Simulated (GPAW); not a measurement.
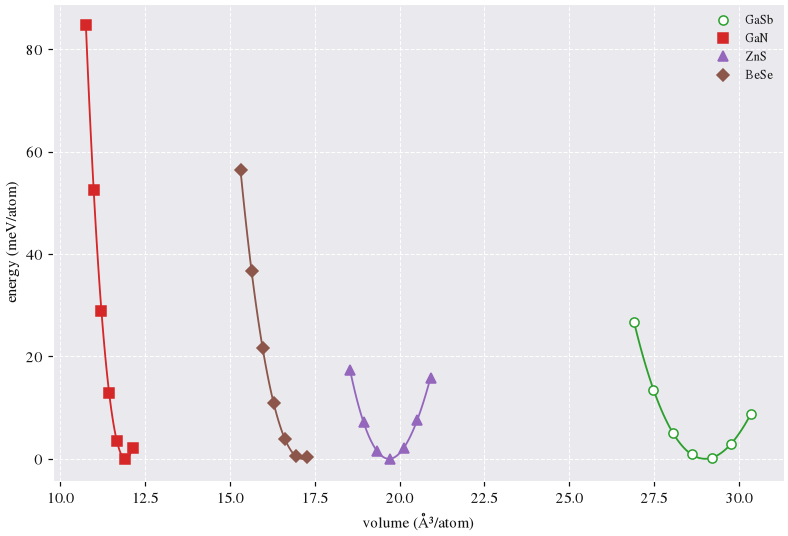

Plotted: energy against volume, with one curve for each compound, for BeSe, GaN, GaSb and ZnS (all in space group F-43m (No. 216)).

Method: PAW DFT in plane waves, on a grid or in atomic orbitals, no spin polarisation; energies at scaled volumes of the given cell, shape and fractions fixed, counted from the fit's minimum, third-order Birch-Murnaghan fit (GPAW 26.7.0). Level: C09-vdW.

| setting | value |
| --- | --- |
| occupations | Fermi–Dirac |
| smearing width | 0.05 eV |
| potentials | GPAW PAW data sets (gpaw data 1.2.1) |

Settings that differ: GaSb: wave cutoff 600 eV, k mesh 6×6×6; GaN: wave cutoff 800 eV, k mesh 10×10×10; ZnS: wave cutoff 600 eV, k mesh 7×7×7; BeSe: wave cutoff 800 eV, k mesh 7×7×7.

Order the curves by fitted equilibrium volume, smallest first.

Answer. GaN 11.926, BeSe 17.132, ZnS 19.689, GaSb 29.001 Å³/atom.

Cost: 4 timed runs behind this (C09-vdW equation of state; inputs of 2 atoms) needed 43 s to 2.1 min of wall time each, on one thread of various AMD EPYC, Arm Neoverse and Intel Xeon processors. The hosts were shared with other jobs, which can slow a run.
